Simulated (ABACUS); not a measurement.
## Geometry relaxation, with input and output: C (part 1 of 4)

System: C (4 atoms in the cell).
Method: Kohn-Sham DFT of a periodic cell, SCAN, SG15 ONCV 1.2 PBE, no spin polarisation (ABACUS 3.10.1).

The structure derives from an entry of the Crystallography Open Database.

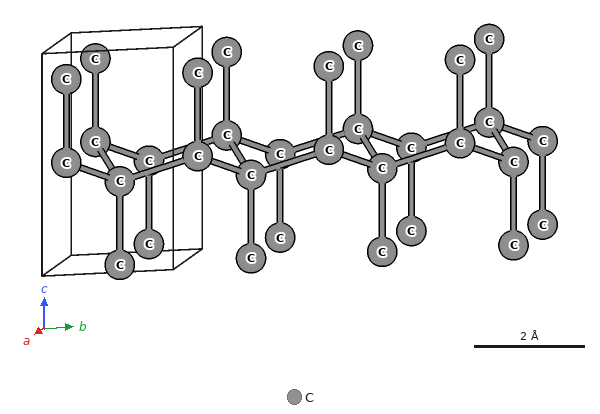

*The input geometry (ball-and-stick view of the cell of the calculation, repeated 2 × 4 × 1, seen slightly off an axis).*

Near neighbours in the crystal (not all of them lie inside the picture): C has 4 C at 1.54 Å.

Summary

| quantity | value |
| --- | --- |
| outcome | converged |
| space group (tolerance 0.01 Å) | P6₃/mmc (194) |
| electrons treated | 16 |
| free energy | −619.0402 eV |
| Fermi energy | 15.657 eV |
| gap on the k-point mesh | 4.09 eV |
| pressure | −0.01 GPa |
| final volume | 22.54 Å³ |
| largest force (length of the vector) at the end | 0.001 eV/Å |
| final cell | a = 2.501 Å, b = 2.501 Å, c = 4.162 Å, α = 90.00°, β = 90.00°, γ = 120.00° |
| hardware | 4 threads of Intel Xeon @ 2.90GHz (Ice Lake), 16 GiB of memory available, shared host |

Input
```python
"""ABACUS run from a structure file: ASE reads it, the script writes STRU, KPT and INPUT."""
import re
import subprocess
from ase.io import read
from ase.units import Bohr

atoms = read("POSCAR")
atoms = atoms[(-atoms.numbers).argsort(kind="stable")]  # ABACUS lists atoms element by element
pseudo = {'C': 'C_ONCV_PBE-1.2.upf'}
orbital = {}
magmoms = None
kmesh = [8, 8, 4]
params = {
    'suffix': 'C',
    'calculation': 'cell-relax',
    'basis_type': 'pw',
    'pseudo_dir': './',
    'symmetry': 1,
    'dft_functional': 'scan',
    'ecutwfc': 95,
    'pseudo_rcut': 10,
    'nspin': 1,
    'nbands': 12,
    'ks_solver': 'dav',
    'smearing_method': 'fd',
    'smearing_sigma': 0.00367493,
    'scf_thr': 1e-08,
    'scf_nmax': 100,
    'mixing_type': 'broyden',
    'mixing_beta': 0.7,
    'cal_force': 1,
    'cal_stress': 1,
    'mixing_tau': 1,
    'relax_nmax': 60,
    'force_thr_ev': 0.01,
    'relax_method': 'cg',
    'out_stru': 1,
    'stress_thr': 0.5,
    'kpar': 4,
}

symbols = atoms.get_chemical_symbols()
elements = list(dict.fromkeys(symbols))
lines = ["ATOMIC_SPECIES"] + [f"{e} {atoms.get_masses()[symbols.index(e)]:.4f} {pseudo[e]}" for e in elements]
if orbital:
    lines += ["", "NUMERICAL_ORBITAL"] + [orbital[e] for e in elements]
lines += ["", "LATTICE_CONSTANT", f"{1 / Bohr:.10f}", "", "LATTICE_VECTORS"]
lines += [" ".join(f"{x:.10f}" for x in v) for v in atoms.cell]
lines += ["", "ATOMIC_POSITIONS", "Direct"]
for e in elements:
    lines += ["", e, "0.0", str(symbols.count(e))]
    for i, p in enumerate(atoms.get_scaled_positions(wrap=False)):
        if symbols[i] == e:
            mag = "" if magmoms is None else " mag " + " ".join(str(x) for x in (magmoms[i] if isinstance(magmoms[i], list) else [magmoms[i]]))
            lines.append(" ".join(f"{x:.10f}" for x in p) + " 1 1 1" + mag)
open("STRU", "w").write("\n".join(lines) + "\n")
open("KPT", "w").write("K_POINTS\n0\nGamma\n%d %d %d 0 0 0\n" % tuple(kmesh))
open("INPUT", "w").write("INPUT_PARAMETERS\n" + "".join(f"{k:<20s}{v}\n" for k, v in params.items()))

done = subprocess.run(['mpirun', '-np', '4', 'abacus'])
if done.returncode:
    raise SystemExit(done.returncode)
log = open("OUT.C/running_cell-relax.log").read()
print("final energy (eV):", re.findall(r"FINAL_ETOT_IS (\S+)", log))
```

File POSCAR
```
C
1.0
    2.5221000000      0.0000000000      0.0000000000
   -1.2610500000      2.1842026709      0.0000000000
    0.0000000000      0.0000000000      4.1186000000
C
4
Direct
    0.6666666667      0.3333333333      0.9375000000
    0.3333333333      0.6666666667      0.4375000000
    0.6666666667      0.3333333333      0.5625000000
    0.3333333333      0.6666666667      0.0625000000
```

File INPUT
```
INPUT_PARAMETERS
suffix              C
calculation         cell-relax
basis_type          pw
pseudo_dir          ./
symmetry            1
dft_functional      scan
ecutwfc             95
pseudo_rcut         10
nspin               1
nbands              12
ks_solver           dav
smearing_method     fd
smearing_sigma      0.00367493
scf_thr             1e-08
scf_nmax            100
mixing_type         broyden
mixing_beta         0.7
cal_force           1
cal_stress          1
mixing_tau          1
relax_nmax          60
force_thr_ev        0.01
relax_method        cg
out_stru            1
stress_thr          0.5
kpar                4
```

File STRU
```
ATOMIC_SPECIES
C 12.0110 C_ONCV_PBE-1.2.upf

LATTICE_CONSTANT
1.8897261258

LATTICE_VECTORS
2.5221000000 0.0000000000 0.0000000000
-1.2610500000 2.1842026709 0.0000000000
0.0000000000 0.0000000000 4.1186000000

ATOMIC_POSITIONS
Direct

C
0.0
4
0.6666666667 0.3333333333 0.9375000000 1 1 1
0.3333333333 0.6666666667 0.4375000000 1 1 1
0.6666666667 0.3333333333 0.5625000000 1 1 1
0.3333333333 0.6666666667 0.0625000000 1 1 1
```

File KPT
```
K_POINTS
0
Gamma
8 8 4 0 0 0
```

Command:
```bash
OMP_NUM_THREADS=1 python run_abacus.py > log
```

The program's output
```
ABACUS v3.10.1

               Atomic-orbital Based Ab-initio Computation at UStc

 ------------------------------------------------------------------------------------

 READING GENERAL INFORMATION
                           global_out_dir = OUT.C/
                           global_in_card = INPUT
                               pseudo_dir = ./
                              orbital_dir =
                                    DSIZE = 4
                                    GSIZE = 1

 READING UNITCELL INFORMATION
                                    ntype = 1
                  lattice constant (Bohr) = 1.88973
              lattice constant (Angstrom) = 1

 READING ATOM TYPE 1
                               atom label = C
                      L=0, number of zeta = 1
                      L=1, number of zeta = 1
                      L=2, number of zeta = 1
             number of atom for this type = 4

                        TOTAL ATOM NUMBER = 4
DIRECT COORDINATES
    atom                   x                   y                   z     mag                  vx                  vy                  vz
taud_C1            0.6666666667        0.3333333333        0.9375000000  0.0000        0.0000000000        0.0000000000        0.0000000000
taud_C2            0.3333333333        0.6666666667        0.4375000000  0.0000        0.0000000000        0.0000000000        0.0000000000
taud_C3            0.6666666667        0.3333333333        0.5625000000  0.0000        0.0000000000        0.0000000000        0.0000000000
taud_C4            0.3333333333        0.6666666667        0.0625000000  0.0000        0.0000000000        0.0000000000        0.0000000000

                          Volume (Bohr^3) = 153.109
                             Volume (A^3) = 22.6884

 Lattice vectors: (Cartesian coordinate: in unit of a_0)
              +2.5221                  +0                  +0
             -1.26105             +2.1842                  +0
                   +0                  +0             +4.1186
 Reciprocal vectors: (Cartesian coordinate: in unit of 2 pi/a_0)
            +0.396495           +0.228916                  -0
                   -0           +0.457833                  -0
                   +0                  -0           +0.242801
 The esolver type has been set to : ksdft_pw

                PAO radial cut off (Bohr) = 10

 Read in pseudopotential file is C_ONCV_PBE-1.2.upf
                     pseudopotential type = NC
          exchange-correlation functional = PBE
                 nonlocal core correction = 0
                        valence electrons = 4
                                     lmax = 1
                           number of zeta = 0
                     number of projectors = 4
                           L of projector = 0
                           L of projector = 0
                           L of projector = 1
                           L of projector = 1
 XC functional updated to : scan
          exchange-correlation functional = SCAN
     initial pseudo atomic orbital number = 0

 SETUP THE ELECTRONS NUMBER
             electron number of element C = 4
       total electron number of element C = 16
            AUTOSET number of electrons:  = 16
                           occupied bands = 8
                                   NBANDS = 12
                                   NLOCAL = 36

 SETUP THE PLANE WAVE BASIS
 energy cutoff for charge/potential (unit:Ry) = 380
            fft grid for charge/potential = [ 30, 30, 50 ]
                        fft grid division = [ 1, 1, 1 ]
        big fft grid for charge/potential = [ 30, 30, 50 ]
                                     nbxx = 45000
                                     nrxx = 45000

 SETUP PLANE WAVES FOR CHARGE/POTENTIAL
                    number of plane waves = 19087
                         number of sticks = 595

 PARALLEL PW FOR CHARGE/POTENTIAL
     PROC   COLUMNS(POT)             PW
        1            595          19087
 --------------- sum -------------------
        1            595          19087
                            number of |g| = 971
                                  max |g| = 34.2256
                                  min |g| = 0

----------- Double Check Mixing Parameters Begin ------------
mixing_type: broyden
mixing_beta: 0.7
mixing_gg0: 1
mixing_gg0_min: 0.1
mixing_ndim: 8
----------- Double Check Mixing Parameters End ------------

 LATTICE VECTORS: (CARTESIAN COORDINATE: IN UNIT OF A0)
              +2.5221                  +0                  +0
             -1.26105             +2.1842                  +0
                   +0                  +0             +4.1186
                       right hand lattice = 1
                                   NORM_A = 2.5221
                                   NORM_B = 2.5221
                                   NORM_C = 4.1186
                           ALPHA (DEGREE) = 90
                           BETA  (DEGREE) = 90
                           GAMMA (DEGREE) = 120

 The lattice vectors have been changed (STRU_SIMPLE.cif)

(for optimal symmetric configuration:)
                             BRAVAIS TYPE = 4
                     BRAVAIS LATTICE NAME = 04. Hexagonal cell
                                    ibrav = 4
                                    IBRAV = 4
                                  BRAVAIS = HEXAGONAL CELL
                       LATTICE CONSTANT A = 2.5221
                                C/A RATIO = 1.633
Original cell was already a primitive cell.
                        ROTATION MATRICES = 24
              PURE POINT GROUP OPERATIONS = 12
                   SPACE GROUP OPERATIONS = 24
                                       C2 = 3
                                       C3 = 2
                                       C4 = 0
                                       C6 = 0
                                       S1 = 3
                                       S3 = 0
                                       S4 = 0
                                       S6 = 2
                              POINT GROUP = D_3d
                                       C2 = 7
                                       C3 = 2
                                       C4 = 0
                                       C6 = 2
                                       S1 = 7
                                       S3 = 2
                                       S4 = 0
                                       S6 = 2
               POINT GROUP IN SPACE GROUP = D_6h

 SETUP K-POINTS
                                    nspin = 1
                   Input type of k points = Monkhorst-Pack(Gamma)
                                   nkstot = 256
                       right hand lattice = 1
(for reciprocal lattice: )
                             BRAVAIS TYPE = 4
                     BRAVAIS LATTICE NAME = 04. Hexagonal cell
                                    ibrav = 4
                       right hand lattice = 1
(for k-lattice: )
                             BRAVAIS TYPE = 4
                     BRAVAIS LATTICE NAME = 04. Hexagonal cell
                                    ibrav = 4
                       right hand lattice = 1
                        ROTATION MATRICES = 24
                               nkstot_ibz = 30
K-POINTS REDUCTION ACCORDING TO SYMMETRY
     IBZ    DIRECT_X    DIRECT_Y    DIRECT_Z  WEIGHT  ibz2bz
       1  0.00000000  0.00000000  0.00000000  0.0039       0
       2 -0.12500000  0.12500000  0.00000000  0.0234       1
       3 -0.25000000  0.25000000  0.00000000  0.0234       2
       4 -0.37500000  0.37500000  0.00000000  0.0234       3
       5  0.50000000  0.50000000  0.00000000  0.0117       4
       6 -0.12500000  0.25000000  0.00000000  0.0234       9
       7 -0.25000000  0.37500000  0.00000000  0.0469      10
       8  0.50000000  0.37500000  0.00000000  0.0469      11
       9  0.50000000  0.25000000  0.00000000  0.0234      18
      10  0.37500000  0.37500000  0.00000000  0.0234      19
      11  0.00000000  0.00000000  0.25000000  0.0078      64
      12 -0.12500000  0.12500000  0.25000000  0.0469      65
      13 -0.25000000  0.25000000  0.25000000  0.0469      66
      14 -0.37500000  0.37500000  0.25000000  0.0469      67
      15  0.50000000  0.50000000  0.25000000  0.0234      68
      16 -0.12500000  0.25000000  0.25000000  0.0469      73
      17 -0.25000000  0.37500000  0.25000000  0.0938      74
      18  0.50000000  0.37500000  0.25000000  0.0938      75
      19  0.50000000  0.25000000  0.25000000  0.0469      82
      20  0.37500000  0.37500000  0.25000000  0.0469      83
      21  0.00000000  0.00000000  0.50000000  0.0039     128
      22 -0.12500000  0.12500000  0.50000000  0.0234     129
      23 -0.25000000  0.25000000  0.50000000  0.0234     130
      24 -0.37500000  0.37500000  0.50000000  0.0234     131
      25  0.50000000  0.50000000  0.50000000  0.0117     132
      26 -0.12500000  0.25000000  0.50000000  0.0234     137
      27 -0.25000000  0.37500000  0.50000000  0.0469     138
      28  0.50000000  0.37500000  0.50000000  0.0469     139
      29  0.50000000  0.25000000  0.50000000  0.0234     146
      30  0.37500000  0.37500000  0.50000000  0.0234     147

                               nkstot now = 30
[... K-POINTS DIRECT COORDINATES: 30 rows ...]

           k-point number in this process = 8
       minimum distributed K point number = 7
[... stars of the k points ...]

[... K-POINTS CARTESIAN COORDINATES: 8 rows ...]

[... K-POINTS DIRECT COORDINATES: 8 rows ...]

 SETUP PLANE WAVES FOR WAVE FUNCTIONS
     energy cutoff for wavefunc (unit:Ry) = 95
              fft grid for wave functions = [ 30, 30, 50 ]
                    number of plane waves = 3489
                         number of sticks = 199

 PARALLEL PW FOR WAVE FUNCTIONS
     PROC   COLUMNS(POT)             PW
        1            199           3489
 --------------- sum -------------------
        1            199           3489

 SETUP NONLOCAL PSEUDOPOTENTIALS IN PLANE WAVE BASIS
 C non-local projectors:
 projector 1 L=0
 projector 2 L=0
 projector 3 L=1
 projector 4 L=1
      TOTAL NUMBER OF NONLOCAL PROJECTORS = 32

 Init Non-Local PseudoPotential table :
 Init Non-Local-Pseudopotential done.

                                     npwx = 2413

 -------------------------------------------
 STEP OF RELAXATION : 1
 -------------------------------------------
                                 init_chg = atomic

 PW ALGORITHM --------------- ION=   1  ELEC=   1--------------------------------

 Density error is 0.175760865911
                          Error Threshold = 0.01
----------------------------------------------------------
     Energy           Rydberg                 eV
----------------------------------------------------------
 E_KohnSham     -45.4679282631       -618.6229006340
 E_Harris       -44.2245106869       -601.7053366042
 E_Fermi        1.0674605205         14.5235454689
----------------------------------------------------------

 PW ALGORITHM --------------- ION=   1  ELEC=   2--------------------------------

 Density error is 0.0235492078587
                          Error Threshold = 0.00109850541194
----------------------------------------------------------
     Energy           Rydberg                 eV
----------------------------------------------------------
 E_KohnSham     -45.4933398897       -618.9686435508
 E_Harris       -45.1776127055       -614.6729548324
 E_Fermi        1.1193384766         15.2293812721
----------------------------------------------------------

 PW ALGORITHM --------------- ION=   1  ELEC=   3--------------------------------

 Density error is 0.00095102797031
                          Error Threshold = 0.000147182549117
----------------------------------------------------------
     Energy           Rydberg                 eV
----------------------------------------------------------
 E_KohnSham     -45.4967047049       -619.0144242104
 E_Harris       -45.5747258713       -620.0759566373
 E_Fermi        1.1465527359         15.5996502657
----------------------------------------------------------

 PW ALGORITHM --------------- ION=   1  ELEC=   4--------------------------------

 Density error is 3.2413678962e-05
                          Error Threshold = 5.94392481443e-06
----------------------------------------------------------
     Energy           Rydberg                 eV
----------------------------------------------------------
 E_KohnSham     -45.4968668756       -619.0166306555
 E_Harris       -45.4916323630       -618.9454114578
 E_Fermi        1.1413587071         15.5289818783
----------------------------------------------------------

 PW ALGORITHM --------------- ION=   1  ELEC=   5--------------------------------

 Density error is 1.03148577806e-06
                          Error Threshold = 2.02585493513e-07
----------------------------------------------------------
     Energy           Rydberg                 eV
----------------------------------------------------------
 E_KohnSham     -45.4968715604       -619.0166943949
 E_Harris       -45.4989548576       -619.0450391084
 E_Fermi        1.1421877458         15.5402615284
----------------------------------------------------------

 PW ALGORITHM --------------- ION=   1  ELEC=   6--------------------------------

 Density error is 8.04885485188e-09
                          Error Threshold = 6.44678611286e-09
----------------------------------------------------------
     Energy           Rydberg                 eV
----------------------------------------------------------
 E_KohnSham     -45.4968717371       -619.0166967998
 E_KS(sigma->0) -45.4968717371       -619.0166967998
 E_Harris       -45.4970402413       -619.0189894166
 E_band         4.5408392185         61.7812870739
 E_one_elec     15.8000988386        214.9713731680
 E_Hartree      3.9588824982         53.8633596885
 E_xc           -14.1823564677       -192.9608590284
 E_Ewald        -51.0734966062       -694.8905706279
 E_entropy(-TS) 0.0000000000         0.0000000000
 E_descf        0.0000000000         0.0000000000
 E_exx          0.0000000000         0.0000000000
 E_Fermi        1.1420673276         15.5386231544
----------------------------------------------------------
```
